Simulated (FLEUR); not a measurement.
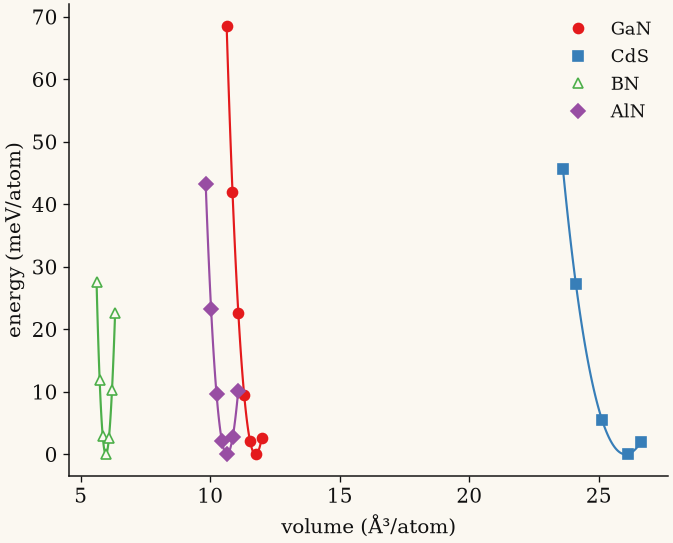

Computed with FLEUR MaX-R8.1 (later development tree): all-electron LAPW DFT, no spin polarisation; energies at scaled volumes of the given cell, shape and fractions fixed, counted from the fit's minimum, third-order Birch-Murnaghan fit. Level: PBE.

```json
{"setting": "occupations", "value": "Fermi–Dirac"}
{"setting": "smearing width", "value": "0.05 eV"}
{"setting": "potentials", "value": "all electron"}
```

Caption: Energy against volume, with one curve for each compound, for AlN, BN, CdS and GaN (all in space group P6_3mc (No. 186)).

Settings that differ: GaN: k mesh 10×10×5; CdS: k mesh 7×7×4; BN: k mesh 12×12×6; AlN: k mesh 10×10×6.

The fitted equilibrium volumes, smallest first, are BN 5.970, AlN 10.642, GaN 11.747, CdS 26.036 Å³/atom. The fitted bulk moduli, smallest first, are CdS 50.4, GaN 175.6, AlN 193.6, BN 371.7 GPa.

Limits of the calculation: the atomic fractions, and in a volume scan the shape, are frozen while scaling, which makes layered, chain and framework solids too stiff.
